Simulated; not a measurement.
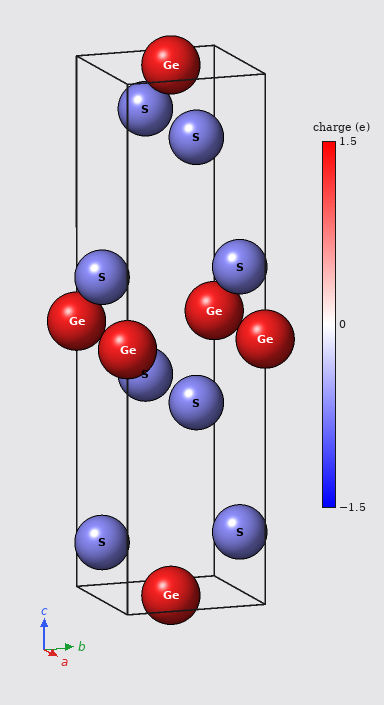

Crystal structure, spheres-only style, seen slightly off an axis. The parallelepiped is the simulation cell. The atoms of this GeS$_{2}$ cell are coloured by their Bader charge.

All computed values are from the program, DFT PBE, scalar-relativistic, plane waves, PAW. Settings: a basis cut at 420 eV, an 8×8×2 k-point grid, Gaussian smearing of 0.02 eV, no spin polarisation.

Q: What charges do the elements carry?

A: Most positive: Ge; most negative: S. Charges: about Ge +1.3 e; S -0.7 e.

Origin of the cell: a structure listed in the Materials Project. Earlier steps of the study may have refined or changed the cell and positions. The program was used for an electronic-structure calculation on it.

Timing: the PBE single point behind this (6 atoms in its input) took 97 s (wall time) on one thread of Intel Xeon at 2.7 GHz, with a peak memory of 0.7 GiB. The host was shared with other jobs. The program was a development build.
